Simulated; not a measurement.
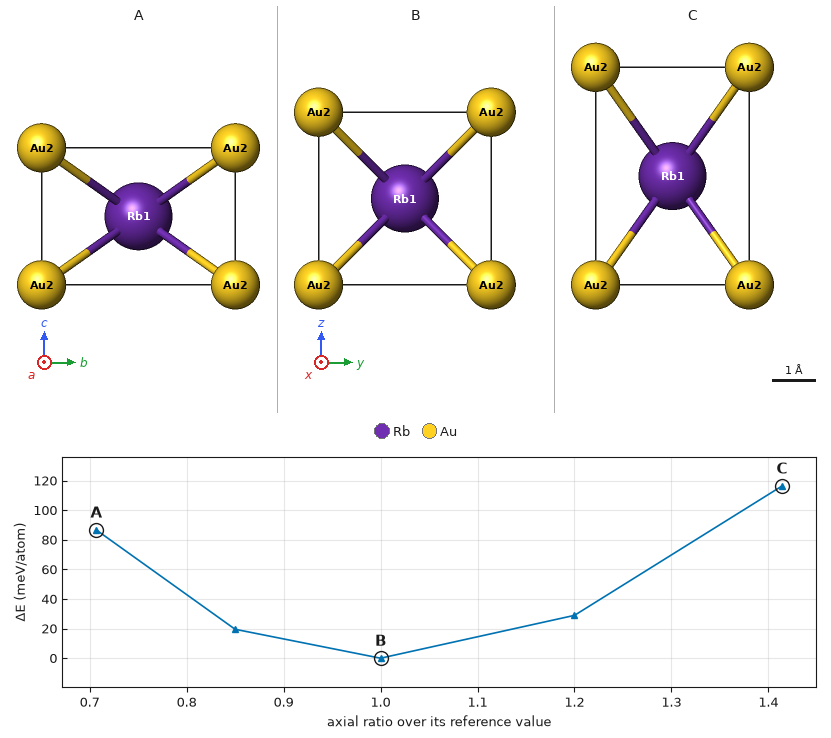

A scan of solid RbAu (Pm-3m): the ratio of the cell's length along z to its lengths across, counted as 1 for the reference, is changed at fixed volume (a tetragonal or Bain path), with the atoms kept at their fractional coordinates. x, y and z are the Cartesian axes of the input. The lettered frames are marked on the plot. The picture is a ball-and-stick view of the cell of the calculation, seen along the a axis.

All numbers below come from an electronic-structure code, DFT PBEsol, scalar-relativistic, plane waves, PAW. Settings: plane-wave cutoff 420 eV; k-point mesh 16 × 16 × 16; occupations gaussian; smearing width 0.15 eV; no spin polarisation. Energies (free energies at the smearing named) are counted from the relaxed crystal.

Q: Read off the main features of the energy profile.

A: Of the computed points the lowest is at the relative ratio 1.00, 0.0 meV/atom. At the ends of the scan the energy is 86.6 meV/atom (0.707) and 116.4 meV/atom (1.414). The distortion takes the space group from Pm-3m to P4/mmm. At the relative ratio 1.414 the cell of the drawing goes a 4.023 → 3.584 Å, b 4.023 → 3.584 Å, c 4.023 → 5.068 Å.

The computed points:

| axial ratio over its reference value | ΔE (meV/atom) |
| --- | --- |
| 0.707 | 86.6 |
| 0.850 | 19.6 |
| 1.000 | 0.0 |
| 1.200 | 29.0 |
| 1.414 | 116.4 |

Time and hardware: 5 of the runs behind this (PBEsol single point; inputs of 2 atoms) took 7.8 to 20 s of wall time each (median 19 s), on one thread (processor not recorded). The program was a development build.
